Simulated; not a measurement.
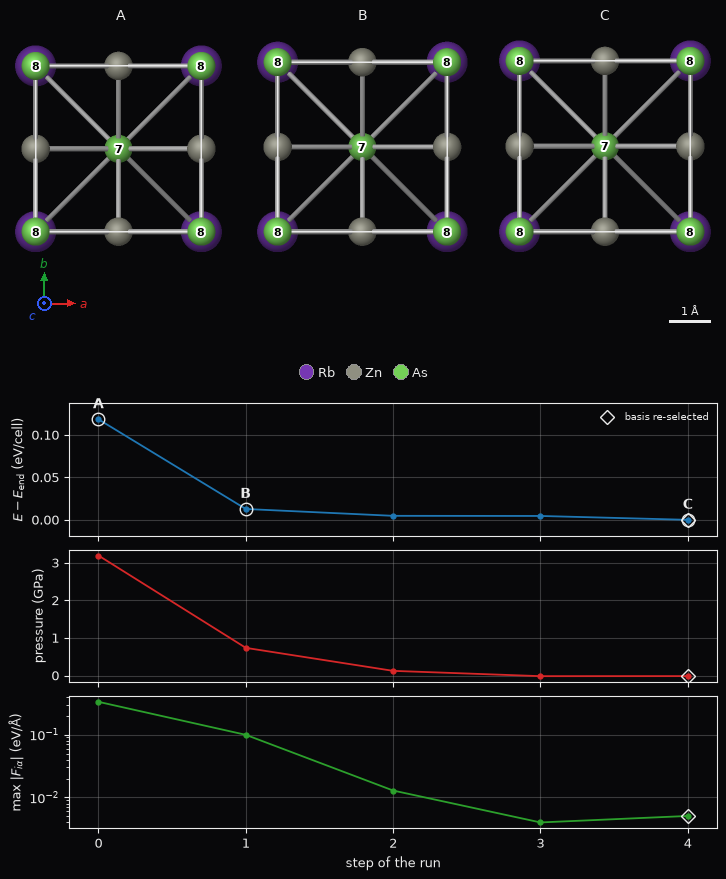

Frames of a relaxation of crystalline RbZn4As3 (set up in P4/mmm), marked on the history of the run. Style: ball-and-stick. Shown: the cell of the calculation, along the c axis.

All numbers below come from DFT, PAW plane waves, PBE. (plane-wave cutoff 420 eV; k-point mesh 4 × 4 × 2; occupations fermi dirac; smearing width 0.1 eV; no spin polarisation; cell and atoms relaxed; at most 40 steps)

Q: Describe the path.

A: The largest moves relative to the cell, 0.053 Å, are those of As atoms. Largest moves by element: As 0.053 Å, Zn 0.039 Å. Rb stays in place. The volume changes by +6.9 %, with a = b 4.133 → 4.258 Å (+3.0 %), c 10.259 → 10.328 Å (+0.7 %). Near-neighbour distances that change, for instance: As–Rb 3.616 → 3.727 Å, As–Zn 2.477 → 2.527 Å, As–Zn 2.633 → 2.666 Å. Among the angles between lasting bonds that change: As–Zn–As 103.4° → 106.0°. The space group stays P4/mmm (No. 123). Over 3 accepted moves (4 points after the start) the energy falls by 0.118 eV per cell of the calculation. Largest force component: 0.33 eV/Å at the start, 0.0051 eV/Å at the end. The pressure goes from 3.19 to −0.02 GPa. At 1 point the geometry stayed and the basis and grid were re-selected for the new cell (energy shift of 4.6 meV per cell of the calculation at most each time). The run took 82 s on 1 thread of Arm Neoverse N1 (shared host), peak memory 0.49 GiB. Energy changes below include the shifts from bases selected anew. From step 0 to 1: As atoms move most (0.03 Å), volume +4.9 %, energy −0.106 eV per cell of the calculation. From step 1 to 4: As atoms move most (0.02 Å), volume +1.9 %, energy −12.8 meV per cell of the calculation.

```json
{"step": "0", "E − E(0), meV/atom": "0.00", "largest force component, eV/Å": "0.3323", "pressure, GPa": "3.19", "volume, Å³/atom": "21.900", "note": ""}
{"step": "1", "E − E(0), meV/atom": "-13.20", "largest force component, eV/Å": "0.0992", "pressure, GPa": "0.74", "volume, Å³/atom": "22.966", "note": ""}
{"step": "2", "E − E(0), meV/atom": "-14.21", "largest force component, eV/Å": "0.0129", "pressure, GPa": "0.12", "volume, Å³/atom": "23.337", "note": ""}
{"step": "3", "E − E(0), meV/atom": "-14.23", "largest force component, eV/Å": "0.0040", "pressure, GPa": "-0.02", "volume, Å³/atom": "23.401", "note": ""}
{"step": "4", "E − E(0), meV/atom": "-14.80", "largest force component, eV/Å": "0.0051", "pressure, GPa": "-0.02", "volume, Å³/atom": "23.401", "note": "same geometry, new basis"}
```

Limits of the set-up: the k-point mesh may be coarse for a cell with partly filled bands.
